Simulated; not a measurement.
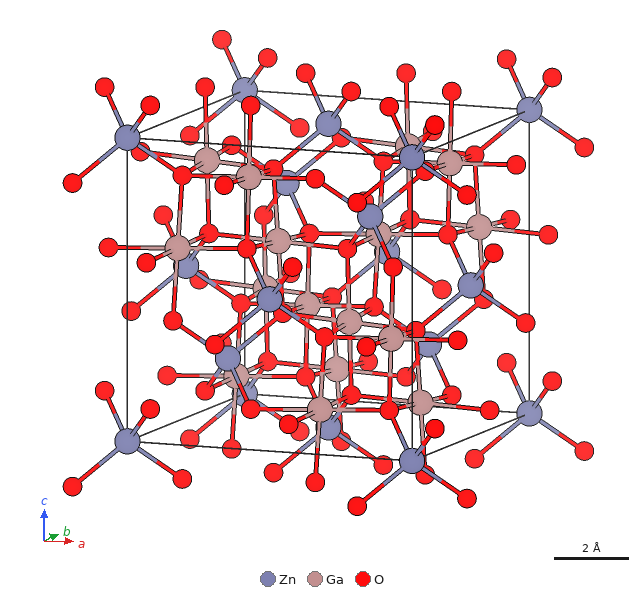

A ball-and-stick rendering, viewed slightly off an axis. The lines enclose the conventional unit cell; boundary atoms appear with their images. A few atoms beyond the faces are included.

ZnGa$_{2}$O$_{4}$, spinel, space group Fd-3m (No. 227), a = 8.328 Å, b = 8.328 Å, c = 8.328 Å, α = 90.00°, β = 90.00°, γ = 90.00°. Provenance: a structure listed in the Materials Project. Earlier steps of the study may have refined or changed the cell and positions. It was run through an electronic-structure code as a DFT input.

This one geometry was computed with an electronic-structure code (DFT, plane waves, PAW) at five levels of theory: PBE, PBE with spin-orbit coupling, PBE0, HSE06 and r2SCAN. It was relaxed beforehand with r2SCAN.

> Which level gives the highest pressure at this volume, and what does that say about its equilibrium volume?

Highest: PBE (8.3 GPa) and PBE with spin-orbit coupling (8.3 GPa), which points to the largest equilibrium volume. Lowest, with the smallest volume: PBE0 (0.2 GPa), HSE06 (0.4 GPa) and r2SCAN (0.0 GPa). Levels within 0.5 GPa of each other can't be told apart.

> How does the band gap change with the level of theory?

PBE with spin-orbit coupling: a gap of 2.63 eV, indirect; PBE: a gap of 2.63 eV, indirect; r2SCAN: a gap of 3.24 eV, indirect; HSE06: a gap of 4.40 eV, indirect; PBE0: a gap of 5.11 eV, indirect.

> Collect the results in a table.

| level | cutoff (eV) | k-mesh of the run's cell | gap (eV) | pressure (GPa) |
| --- | --- | --- | --- | --- |
| PBE | 420 | 6×6×6 | 2.63 | 8.3 |
| PBE with spin-orbit coupling | 420 | 6×6×6 | 2.63 | 8.3 |
| PBE0 | 420 | 4×4×4 | 5.11 | 0.2 |
| HSE06 | 420 | 4×4×4 | 4.40 | 0.4 |
| r2SCAN | 500 | 6×6×6 | 3.24 | 0.0 |

Gaps are taken on the k-mesh, the band path or extra points of each run.

Timing: 5 timed runs behind this (inputs of 14 atoms) took 3 s to 1.8 min of wall time each (median 15 s), on one NVIDIA H100 GPU, with 2 threads of AMD EPYC 7R13 (Zen 3). Of these: PBE band structure, 3 s; r2SCAN single point, 7.7 s; HSE06 single point, 1.8 min; PBE0 single point, 1.8 min. This isn't a like-for-like benchmark. The hosts were shared, and the program was a development build.
